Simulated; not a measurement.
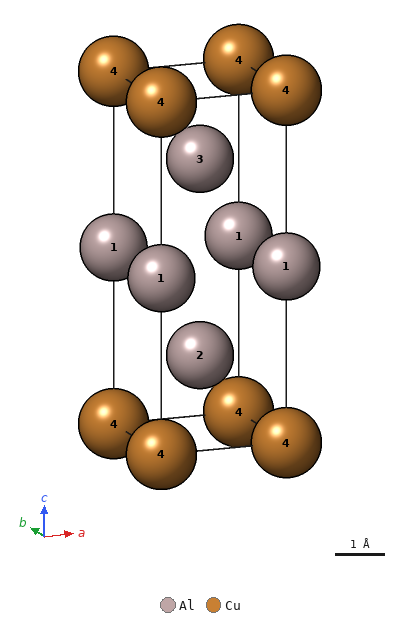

Fig. 1: The input geometry (spheres-only view of the cell of the calculation, seen slightly off an axis; atoms are numbered from 1 in the order of the input).

**Al₃Cu: phonon calculation**

Al₃Cu (P4/mmm, 4 atoms in the cell), computed with DFT PBEsol, scalar-relativistic, plane waves, PAW, no spin polarisation.

The structure derives from a Materials Project entry. It belongs to a series of runs on one base structure; here: response run with phoccmeth0.2. Figures and captions count atoms from 1; the log counts them from 0 in places.

**What the program printed**
```
zone centre: on kpoints.mp_grid the ground state, and the responses unless they are solved on pairs of k-points, stand on 324 of the mesh's 1536 k-points, reduced under 4 symmetry operations, with k and −k counted as one. Each operation leaves every solved displacement unchanged or reverses it
Engine: dft, aarch64-unknown-linux-gnu
Pseudopotentials: kind: paw
Pseudopotential: Al, paw, valence charge 3, recommended cutoff 420 eV (normal), Al.paw
Pseudopotential: Cu, paw, valence charge 19, recommended cutoff 420 eV (normal), Cu.paw
Functional definition: PBEsol
  exchange = pbesol_x
  correlation = pbesol_c
Crystal: 4 atoms, lattice volume = 58.754 Å³
Basis set: ecut = 420 eV, 1189 PW (Γ), exchange–correlation on 40×40×108 points (8 copies of the dense FFT grid, shifted against one another)
Bands: 18, of which v1, the nominal top of the filled ones, is band 14 counted from 1 (13 counted from 0)
Symmetry: 16 space group operations
k-points: 324 of 1536 (irreducible under 4 space group operations, time reversal used)
Non-local potential: Al, projectors of the file, l = 0: 2, l = 1: 2, l = 2: 1
Non-local potential: Cu, projectors of the file, l = 0: 3, l = 1: 2, l = 2: 3, l = 3: 1
PAW form: soft (Blöchl's): semilocal exchange-correlation on the pseudo side does not see the compensation charge
PAW frozen core: Al, regenerated for the run's functional, and the local potential with it (the file was generated under x = pbe(κ = 0.804, μ = 0.2195149727645171), c = pbe(β = 0.06672455060314922))
PAW frozen core: Cu, regenerated for the run's functional, and the local potential with it (the file was generated under x = pbe(κ = 0.804, μ = 0.2195149727645171), c = pbe(β = 0.06672455060314922))
PAW one-centre angular grid: Al, 110 points (default); XC on 64 Gauss nodes
PAW one-centre angular grid: Cu, 590 points (default); XC on 64 Gauss nodes
Initial density: superposition of atomic densities (neutral atoms: chi_scale 0, normalization atom), corrected by the library's trained network
Initial wavefunctions: pseudopotential atomic-orbital guess
Functional: x = pbesol(κ = 0.804, μ = 0.12345679012345678), c = pbesol(β = 0.046)
SCF iter   1: F=—  HF=-8162.798887 eV  |F-HF|=—  |Δ(HF+E_count)|=         —  Δρ=8.37e-3  dr2=3.20e-2  ethr=1.77e-3  ⟨swp⟩=6.3  Hψ=68023  notcnv=0  defer=30
automatic band count: the SCF goes on with 22 bands, as 18 were too few: they end inside the smearing window of the response
preconditioner: auto → Kerker (q_TF=auto, 2.411 Å⁻¹)  [metal: Δε(μ)=0.024 eV  Ē_g=9.362 eV  σ=0.200 eV  W_gap=0.10  n_scr=16 (ndim 8)  ℏωp=21.7 eV  f_vac=0.000  D(μ)=1.70/eV (n_scr^D=8)]
SCF iter   2: F=—  HF=-8162.792954 eV  |F-HF|=—  |Δ(HF+E_count)|=   5.93e-3  S|Δr|=    0.00e0  Δρ=1.38e-3  dr2=8.80e-3  ethr=1.14e-4  ⟨swp⟩=2.2  Hψ=11939  notcnv=0  defer=30
SCF iter   3: F=—  HF=-8162.792211 eV  |F-HF|=—  |Δ(HF+E_count)|=   7.43e-4  S|Δr|=    0.00e0  Δρ=1.11e-3  dr2=3.77e-3  ethr=3.14e-5  ⟨swp⟩=1.0  Hψ=6444  notcnv=0  defer=30
SCF iter   4: F=—  HF=-8162.791638 eV  |F-HF|=—  |Δ(HF+E_count)|=   5.73e-4  S|Δr|=    0.00e0  Δρ=3.52e-4  dr2=1.33e-4  ethr=1.35e-5  ⟨swp⟩=1.5  Hψ=6673  notcnv=0  defer=30
SCF iter   5: F=—  HF=-8162.791620 eV  |F-HF|=—  |Δ(HF+E_count)|=   1.76e-5  S|Δr|=    0.00e0  Δρ=9.36e-5  dr2=2.58e-6  ethr=4.77e-7  ⟨swp⟩=1.5  Hψ=6720  notcnv=0  defer=30
SCF iter   6: F=—  HF=-8162.791615 eV  |F-HF|=—  |Δ(HF+E_count)|=   4.98e-6  S|Δr|=    0.00e0  Δρ=1.11e-5  dr2=5.95e-8  ethr=9.22e-9  ⟨swp⟩=2.0  Hψ=8566  notcnv=0  defer=30
SCF iter   7: F=—  HF=-8162.791615 eV  |F-HF|=—  |Δ(HF+E_count)|=   1.39e-8  S|Δr|=    0.00e0  Δρ=5.02e-6  dr2=1.28e-8  ethr=2.13e-10  ⟨swp⟩=2.0  Hψ=10989  notcnv=0  defer=30
SCF iter   8: F=—  HF=-8162.791615 eV  |F-HF|=—  |Δ(HF+E_count)|=   4.11e-9  S|Δr|=    0.00e0  Δρ=4.59e-7  dr2=1.36e-10  ethr=4.57e-11  ⟨swp⟩=2.3  Hψ=9573  notcnv=0  defer=30
SCF iter   9: F=-8162.791615 eV  HF=-8162.791615 eV  |F-HF|=1.82e-12  |Δ(HF+E_count)|=  3.82e-11  S|Δr|=    0.00e0  Δρ=1.24e-7  dr2=8.58e-12  ethr=1.00e-12  ⟨swp⟩=9.0  Hψ=35604  notcnv=0
SCF 1 converged in 9 iterations: F = -8162.791615 eV  dr2 = 8.58e-12
  greatest PAW one-centre occupation: 1.000 electrons in one spin orbital (limit 2), on the Cu atom at site 3 (counted from 0), in its partial waves of l = 0
```

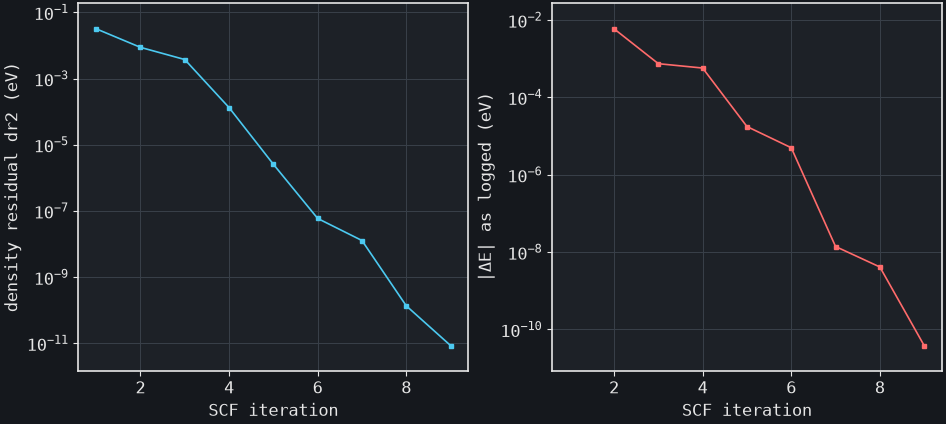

Fig. 2: Convergence of the self-consistent field: density residual dr2 and size of the energy change against the SCF iteration. The residual falls at every step.

```
DFPT response loops at Γ: preconditioner auto → Kerker (q_TF=auto, 2.411 Å⁻¹) (partly filled bands, converged f_vac=0.000); β = 1.00, the filter's whole step (`scf.mixing.beta` (0.50) is not read by the response loops under this deck's `scf.mixing.preconditioner`; to damp them name `kerker` or `kerker_dos`, under which they read `scf.mixing.beta`, and type it under 1.00, their step now; both keys bind the ground state too); Broyden in place of MSR1
SCF converged after 9 iterations
Stability not checked: this state was not tested for a lower state beside it, because cold or Methfessel-Paxton smearing, or corrected tetrahedra, fill the levels in a way that the test cannot read (fill_not_monotonic; see scf.lower_state_search)
Free energy (F): -8162.791615 eV
Harris-Foulkes:  -8162.791615 eV  (|F-HF|=1.82e-12)
Internal energy: -8162.788202 eV  (E = F + TS)
E sigma→0 (E₀):  -8162.790762 eV
Entropy (-TS):   -0.003413 eV (-0.853 meV/atom)
Fermi energy:    10.198044 eV
--- Per-component energies (eV) ---
  E_band       = -451.577486
  E_kinetic    = 370.737877
  E_local      = -7530.880518  (includes V_loc(G=0)·N_el)
  E_nonlocal   = 419.408379
  E_hartree    = 3474.868325
  E_xc         = -208.751147
  E_vxc        = -204.865457  (∫ρ·V_xc dr)
  E_paw        = -2988.013299  (= ΣΔE_a)
  E_vpaw       = -455.714366  (= ΣTr[D̂ρ^β])
  E_aug_tail   = 0.000254  (compensation charges beyond the density's cutoff)
  E_ewald      = -1700.421691
  E_core_change = 0.263619  (= ΣΔE_core)
  E_smearing   = -0.003413  (= −TS)
  E_closure    = -0.000000  (closes the sum)
  Σ components = -8162.791615   (vs F -8162.791615, Δ=0.00e0)
--- Band table (eV; the first three rows and the last of 324) ---
  k-point 0: bands = ["-103.1273", "-60.6866", "-60.6076", "-60.6076", "-1.0172", "1.4161", "1.6884", "5.6907", "5.7827", "6.5781", "6.5781", "6.9728", "8.4477", "10.7587", "16.5125", "16.7418", "16.7418", "18.0565", "19.1253", "19.1253", "19.2419", "19.2419"]
  k-point 1: bands = ["-103.1273", "-60.6866", "-60.6076", "-60.6076", "-0.9446", "0.7696", "2.4548", "5.6907", "5.7046", "6.5781", "6.5781", "6.9728", "7.8003", "11.6018", "16.5104", "16.8113", "16.8113", "18.0331", "18.4497", "18.4497", "19.1212", "20.0371"]
  k-point 2: bands = ["-103.1273", "-60.6866", "-60.6076", "-60.6076", "-0.7272", "0.1347", "3.4341", "5.3353", "5.6908", "6.5780", "6.5780", "6.9728", "6.9750", "13.1340", "16.5060", "17.0184", "17.0184", "17.1912", "17.8447", "17.8447", "17.9893", "20.4682"]
  k-point 323: bands = ["-103.1248", "-60.6833", "-60.6259", "-60.6259", "4.8080", "5.5183", "5.5183", "6.3544", "7.3578", "8.3261", "8.3261", "8.5513", "8.5513", "9.6240", "9.6590", "10.7883", "11.7807", "13.4674", "13.4674", "13.8354", "13.8354", "14.8666"]
--- Phonons (Γ-DFPT): 6 representative perturbations + reference, on 324 of 1536 k-points (Σ response iterations 22) ---
  k mesh reduced under 4 symmetry operations, with k and −k counted as one. Each operation leaves every solved displacement unchanged or reverses it
  ASR residual: 1.396e-4 → 0.000e0 eV/Å²; symmetrization residual: 5.807e-5 eV/Å²
  ASR residual per site (eV/Å²): 1.83e-5 5.62e-5 5.62e-5 1.40e-4
  Γ frequencies (cm⁻¹): 0.00 0.00 0.00 95.11 95.11 167.50 167.50 198.19 206.47 206.47 247.32 299.06
  non-analytic LO–TO correction: not included (Born effective charges unavailable; polar crystals: no LO–TO splitting at Γ)
```

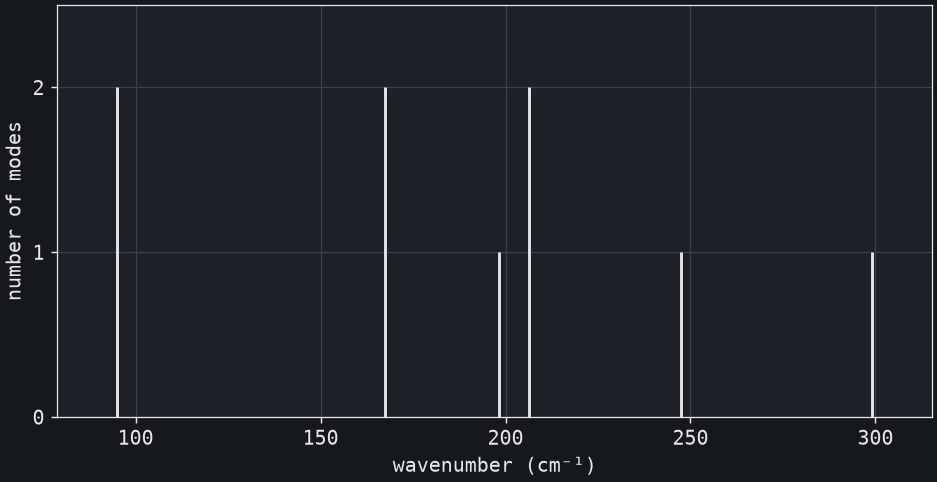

Fig. 3: Optical phonons at the zone centre (no LO–TO term); neighbouring modes closer than 3 cm⁻¹ are counted in one stick. 9 modes from 95 to 299 cm⁻¹, none imaginary.

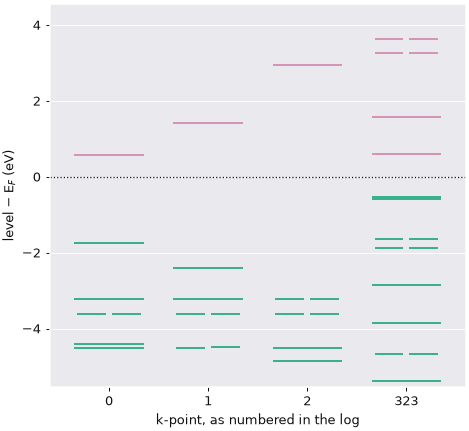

Fig. 4: Kohn–Sham levels near the Fermi level (dotted) at the few k-points that the log prints; levels within 0.02 eV of each other stand side by side. The system is metallic on the full mesh.

This output came from the following input.

**The input**
```yaml
crystal:
  lattice:
    - [2.7859707299, 0.0, 0.0]
    - [0.0, 2.7859707299, 0.0]
    - [0.0, 0.0, 7.5697807158]
  atoms:
    - { symbol: Al, position: [0.0, 0.0, 0.5] }
    - { symbol: Al, position: [0.5, 0.5, 0.2213906884] }
    - { symbol: Al, position: [0.5, 0.5, 0.7786093116] }
    - { symbol: Cu, position: [0.0, 0.0, 0.0] }
basis:
  ecutwfc: 420
kpoints:
  mp_grid: { grid: [16, 16, 6] }
hamiltonian:
  xc: pbesol
scf:
  occupations: { method: methfessel_paxton, width: 0.2 }
output:
  eigenvalues: true
phonons:
  method: dfpt
```

Run as:
```bash
dft run input.yaml --threads 1 --pin off --max-ram 3072MiB --backend cpu --events-out ev --progress --plain --runs-dir out
```

**Results in brief**

| quantity | value |
| --- | --- |
| outcome | converged |
| space group (tolerance 0.01 Å) | P4/mmm (123) |
| electrons treated | 28 |
| free energy | −8162.7916 eV |
| Fermi energy | 10.198 eV |
| gap on the k-point mesh | none (metallic) |
| hardware | 1 thread of Arm Neoverse V1, 24 GiB of memory available, shared host |
| wall time | 4.3 min |
| peak memory | 1.4 GiB |

Results are sensitive to the k-point mesh.
